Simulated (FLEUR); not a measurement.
## Energy of MnSe along an even scaling of the cell

System: MnSe (2 atoms in the cell).
Method: Kohn-Sham DFT of a periodic cell, PBE, all-electron, spin-polarised (FLEUR MaX-R8.1 (later development tree)).

The 7 runs differ only in the geometry, by an even scaling of the cell at fixed fractional positions. The structure derives from a Materials Project entry.

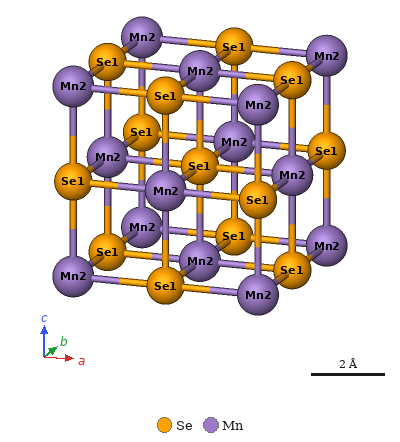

Figure 1. The structure of run 4 (ball-and-stick view of the cell 4 times as large as that of the calculation, set on its symmetry axes, seen slightly off an axis; atoms are numbered from 1 in the order of the input).

**Input of run 4**
```
<?xml version="1.0" encoding="UTF-8" standalone="no"?>
<fleurInput fleurInputVersion="0.39">
   <comment>
      MnSe                                                                                                
   </comment>
   <calculationSetup>
      <cutoffs Kmax="4.22" Gmax="13.1" GmaxXC="13.1" numbands="0"/>
      <scfLoop itmax="60" minDistance="0.00001" maxIterBroyd="15" imix="Anderson" alpha="0.05" precondParam="0.0" spinf="2.0" sdNocoIR="T"/>
      <coreElectrons ctail="T" frcor="F" kcrel="0" coretail_lmax="0"/>
      <xcFunctional name="pbe" relativisticCorrections="F"/>
      <magnetism jspins="2"/>
      <soc l_soc="F" theta="0.0" phi="0.0" spav="F"/>
      <expertModes spex="0" secvar="F"/>
      <geometryOptimization l_f="T" forcealpha="1.0" forcemix="BFGS" epsdisp="0.0005" epsforce="0.0002"/>
      <ldaU l_linMix="F" mixParam="0.05" spinf="1.0"/>
   </calculationSetup>
   <cell>
      <bzIntegration valenceElectrons="31.0" mode="hist" fermiSmearingEnergy="0.00183747">
         <kPointListSelection listName="default-1"/>
         <!-- k-points included here -->
         <xi:include xmlns:xi="http://www.w3.org/2001/XInclude" href="kpts.xml"> </xi:include>
      </bzIntegration>
      <!-- symmetry operations included here -->
      <xi:include xmlns:xi="http://www.w3.org/2001/XInclude" href="sym.xml"> </xi:include>
      <bulkLattice scale="1.0">
         <bravaisMatrix>
            <row-1>    0.0000000000000000     5.1670623617688580     5.1670623617688580</row-1>
            <row-2>    5.1670623617688580     0.0000000000000000     5.1670623617688580</row-2>
            <row-3>    5.1670623617688580     5.1670623617688580     0.0000000000000000</row-3>
         </bravaisMatrix>
      </bulkLattice>
   </cell>
   <atomSpecies>
      <species name="Selenium (Se)" element="Se" atomicNumber="34">
         <mtSphere radius="2.32" gridPoints="791" logIncrement="0.016"/>
         <atomicCutoffs lmax="10" lnonsphr="8"/>
         <electronConfig flipSpins="F">
            <coreConfig>(1s1/2) (2s1/2) (2p1/2) (2p3/2) (3s1/2) (3p1/2) (3p3/2)</coreConfig>
            <valenceConfig>(3d3/2) (3d5/2) (4s1/2) (4p1/2) (4p3/2)</valenceConfig>
            <stateOccupation state="(4p1/2)" spinUp="0.666667" spinDown="0.666667"/>
            <stateOccupation state="(4p3/2)" spinUp="1.333333" spinDown="1.333333"/>
         </electronConfig>
         <energyParameters s="4" p="4" d="4" f="4"/>
         <lo type="SCLO" l="2" n="3" eDeriv="0"/>
         <lo type="SCLO" l="0" n="4" eDeriv="2"/>
         <lo type="SCLO" l="1" n="4" eDeriv="2"/>
         <lo type="SCLO" l="3" n="4" eDeriv="2"/>
      </species>
      <species name="Manganese 4.000" element="Mn" atomicNumber="25">
         <mtSphere radius="2.32" gridPoints="791" logIncrement="0.015"/>
         <atomicCutoffs lmax="10" lnonsphr="8"/>
         <electronConfig flipSpins="F">
            <coreConfig>(1s1/2) (2s1/2) (2p1/2) (2p3/2)</coreConfig>
            <valenceConfig>(3s1/2) (3p1/2) (3p3/2) (4s1/2) (3d3/2) (3d5/2)</valenceConfig>
            <stateOccupation state="(3d3/2)" spinUp="1.5" spinDown="0.5"/>
            <stateOccupation state="(3d5/2)" spinUp="3.0" spinDown="0.0"/>
         </electronConfig>
         <energyParameters s="4" p="4" d="3" f="4"/>
         <lo type="SCLO" l="0" n="3" eDeriv="0"/>
         <lo type="SCLO" l="1" n="3" eDeriv="0"/>
         <lo type="SCLO" l="1" n="3" eDeriv="1"/>
         <lo type="SCLO" l="2" n="3" eDeriv="2"/>
         <lo type="SCLO" l="3" n="4" eDeriv="2"/>
      </species>
   </atomSpecies>
   <atomGroups>
      <atomGroup species="Selenium (Se)">
         <relPos label="                   1">1.000/2.000 1.000/2.000 1.000/2.000</relPos>
         <force calculate="T" relaxXYZ="TTT"/>
      </atomGroup>
      <atomGroup species="Manganese 4.000">
         <relPos label="                   2">.0000000000 .0000000000 .0000000000</relPos>
         <force calculate="T" relaxXYZ="TTT"/>
      </atomGroup>
   </atomGroups>
   <output dos="F" band="F" slice="F">
      <checks vchk="F" cdinf="F"/>
      <bandDOS minEnergy="-.5*Htr" maxEnergy="0.5*Htr" sigma="0.015" storeEVData="T"/>
      <vacuumDOS vacdos="F" integ="F" star="F" nstars="0" locx1="0.0" locy1="0.0" locx2="0.0" locy2="0.0" nstm="0" tworkf="0.0"/>
      <unfoldingBand unfoldBand="F" supercellX="1" supercellY="1" supercellZ="1"/>
      <plotting iplot="0" polar="F">
         <plot TwoD="T" vec1="  1.0  0.0  0.0" vec2="  0.0  1.0  0.0" vec3="  0.0  0.0  1.0" zero="  0.0  0.0  0.0" file="plot"/>
      </plotting>
      <chargeDensitySlicing numkpt="0" minEigenval="0.0" maxEigenval="0.0" nnne="0" pallst="F"/>
      <specialOutput eonly="F"/>
      <moessbauerParams electricFieldGradient="T" isomerShift="T" coreHyperfine="T" valenceHyperfine="T"/>
      <magneticCircularDichroism mcd="F" energyLo="-10.0" energyUp="0.0"/>
   </output>
  <!-- We include the file relax.xml here to enable relaxations (see documentation) -->
  <xi:include xmlns:xi="http://www.w3.org/2001/XInclude" href="relax.xml"> <xi:fallback/> </xi:include>
</fleurInput>
```

Command:
```bash
inpgen -f crystal.txt -profile fastHighL; fleur_MPI
```

Run 3 has the same physical settings and fractional positions; its lattice vectors (Å) are:
```
   0.000000    2.715940    2.715940
   2.715940    0.000000    2.715940
   2.715940    2.715940    0.000000
```

**Results, with one run withheld**

| run | volume per atom (Å³) | free energy per atom, from the lowest run given (meV) |
| --- | --- | --- |
| 1 | 19.216 | 1.71 |
| 2 | 19.625 | 0.00 |
| 3 | 20.034 | ? |
| 4 | 20.443 | 7.03 |
| 5 | 20.851 | 14.52 |
| 6 | 21.260 | 24.11 |
| 7 | 21.669 | 35.35 |

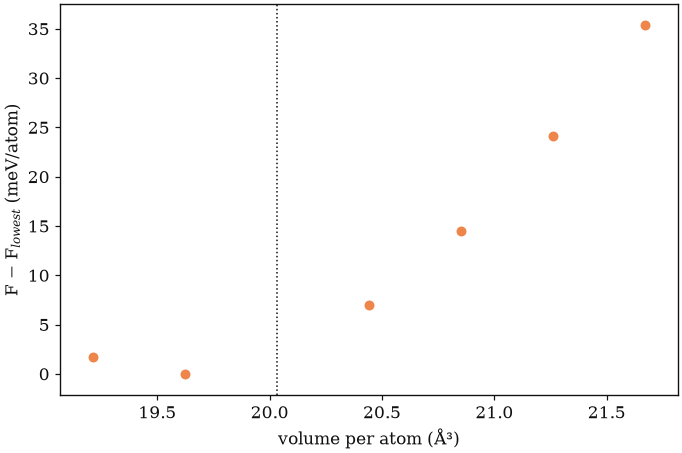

Figure 2. Free energy per atom of the runs given; the dotted line marks run 3.

What should run 3 give?

A cubic polynomial in V^(−2/3) (the Birch–Murnaghan form), fitted to the 6 runs given, misses them by at most 0.02 meV per atom. With x = V^(−2/3) − 0.13359 Å⁻², it reads F = 7.6067 − 3706.6 x + 4.235e+05 x² + 6.9461e+06 x³ (meV per atom). At run 3 it gives 1.99 meV per atom, and the run itself gives 2.02. The fit has its minimum at 19.597 Å³ per atom, where V d²F/dV² gives 69.7 GPa: the bulk modulus at this level, since symmetry fixes the shape and the positions.

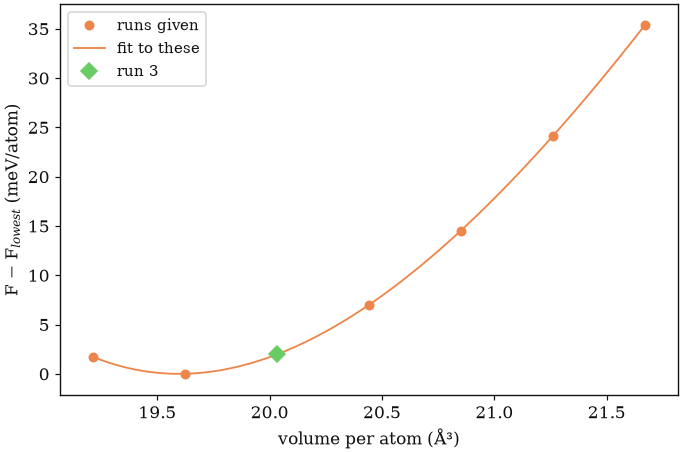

Figure 3. The fit and the withheld run.

**Output (run 3)**
```
Welcome to FLEUR        (www.flapw.de)
      MaX-Release 8.1          (www.max-centre.eu)

 ========== k-point set info ==========
 Selected k-point list: default-1
 k-point list type: mesh
 8 x 8 x 8
 Number of k points: 29

 ------------Calculation Setup---------------------------
 Number of MPI-tasks      :            1
 Number of PE/node        :            1
 Number of OMP-threads    :            1
 Most efficient MPI parallelization for:
           1          29
 Additional eigenvalue parallelization possible
 Number of basis functions:          430
 Approximate size of matrices (H+S) per k-point:         0.003 GB
 --------------------------------------------------------

 Iteration:     1   Distance:       7.97438895 me/bohr^3

 Iteration:     2   Distance:       7.57561457 me/bohr^3

 Iteration:     3   Distance:       2.61258039 me/bohr^3

 Iteration:     4   Distance:       1.50971834 me/bohr^3

 Iteration:     5   Distance:       0.72974965 me/bohr^3

 Iteration:     6   Distance:       0.57183794 me/bohr^3

 Iteration:     7   Distance:       0.36615928 me/bohr^3

 Iteration:     8   Distance:       0.21089335 me/bohr^3

 Iteration:     9   Distance:       0.08510078 me/bohr^3

 Iteration:    10   Distance:       0.03600805 me/bohr^3

 Iteration:    11   Distance:       0.00615464 me/bohr^3

 Iteration:    12   Distance:       0.00247499 me/bohr^3

 Iteration:    13   Distance:       0.00056265 me/bohr^3

 Iteration:    14   Distance:       0.00049171 me/bohr^3

 Iteration:    15   Distance:       0.00012669 me/bohr^3

 Iteration:    16   Distance:       0.00012237 me/bohr^3

 Iteration:    17   Distance:       0.00009650 me/bohr^3

 Iteration:    18   Distance:       0.00001219 me/bohr^3

 Iteration:    19   Distance:       0.00000449 me/bohr^3

 ********************************************************************
 Run finished successfully
 Stop message:
   all done
 ********************************************************************
```

Wall time of the runs with 2 atoms in the input: PBE equation of state (6 runs), 68 to 78 s each; PBE single point, 2.3 min. They ran on one thread of Arm Neoverse V1. Each time covers all that its run computed. The hosts were shared with other jobs, which can slow a run.
